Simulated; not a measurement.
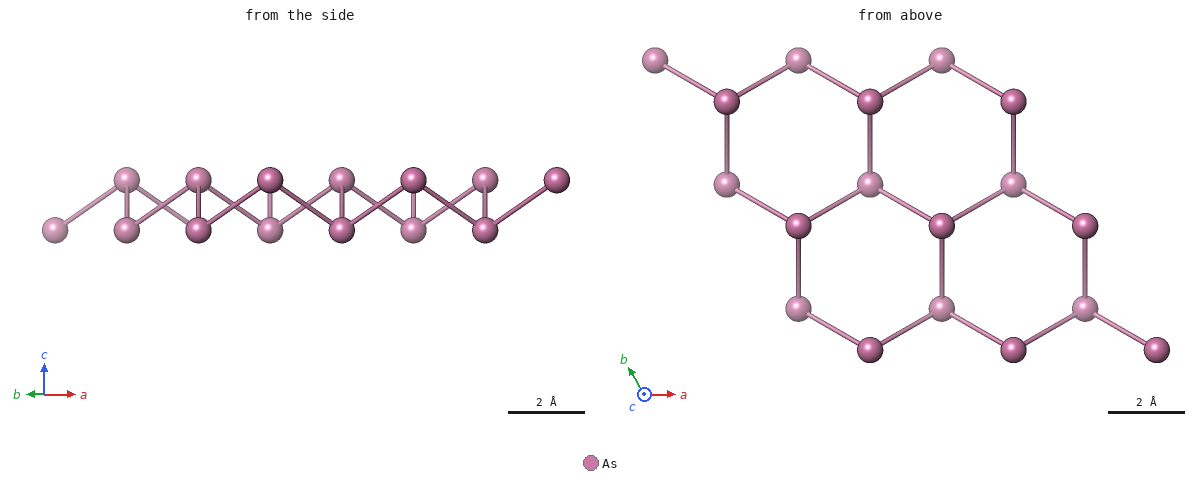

A ball-and-stick picture of a periodic sheet, seen from the side and from above. The surface normal points up in side views; the vacuum is left out. 3×3 cells are drawn in the plane, with atoms at the edges repeated.

The cell holds 2 As.

Question: What is its extent along the surface normal?

Answer: About 1.3 Å from the lowest to the highest atom.

Question: What is the order of the atomic planes, starting from the top?

Answer: Two planes: As / As.

Question: How is it built?

Answer: Each As atom has three As in a trigonal pyramidal arrangement at about 2.6 Å around it. The contacts within bonding distance build As layers parallel to the surface.

Origin of the cell: a structure based on an entry of the Crystallography Open Database, from which a slab or single sheet was cut. The cell was then strained or its atoms displaced on purpose. The atoms were relaxed in a fixed cell with the program, DFT PBE+D3(BJ), scalar-relativistic, plane waves, PAW.

The PBE+D3(BJ) relaxation behind this (2 atoms in its input) needed 25 s of wall time on one thread (processor not recorded). The program was a development build.
